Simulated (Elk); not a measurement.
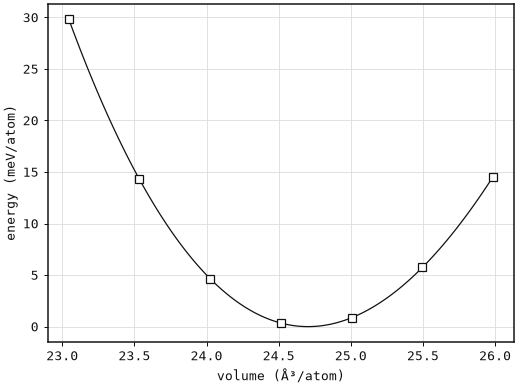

The plot gives the computed energy against volume for YAs, space group Fm-3m (No. 225).

Starting cell:
```cif
data_structure
_symmetry_space_group_name_H-M 'P 1'
_symmetry_Int_Tables_number 1
_cell_length_a 4.1083
_cell_length_b 4.1083
_cell_length_c 4.1083
_cell_angle_alpha 60.000
_cell_angle_beta 60.000
_cell_angle_gamma 60.000
_cell_volume 49.03
loop_
_atom_site_label
_atom_site_type_symbol
_atom_site_fract_x
_atom_site_fract_y
_atom_site_fract_z
_atom_site_occupancy
Y1 Y 0.50000 0.50000 0.50000 1
As1 As 0.00000 0.00000 0.00000 1
```

Computed with Elk 11.2.3 (patched build): all-electron LAPW DFT, no spin polarisation; energies at scaled volumes of the given cell, shape and fractions fixed, counted from the fit's minimum, third-order Birch-Murnaghan fit. Level: PBE.

k mesh 8×8×8; occupations Fermi–Dirac; smearing width 0.05 eV; potentials APW+lo converged; program settings rgkmax 10.

This calculation gives: equilibrium volume 24.70 Å³/atom and bulk modulus 76.3 GPa.

Now As is replaced by Te on all its sites, which gives YTe in the same structure. What happens?

The equilibrium volume rises from 24.70 to 29.38 Å³/atom (+19 %) and the bulk modulus falls from 76.3 to 61.7 GPa (−19 %).

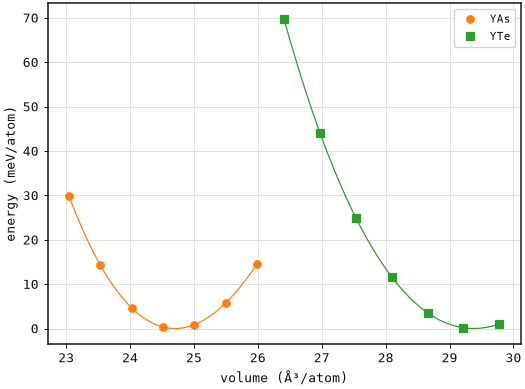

The two results together.

V0 and the bulk modulus come from third-order Birch–Murnaghan fits.

Timing: of two timed runs behind this (PBE single point; inputs of 2 atoms), the shorter took 2.2 min of wall time and the longer 2.6 min, on 4 threads of Arm Neoverse V2. Launch command: `OMP_NUM_THREADS=4 elk`. The hosts were shared with other jobs.
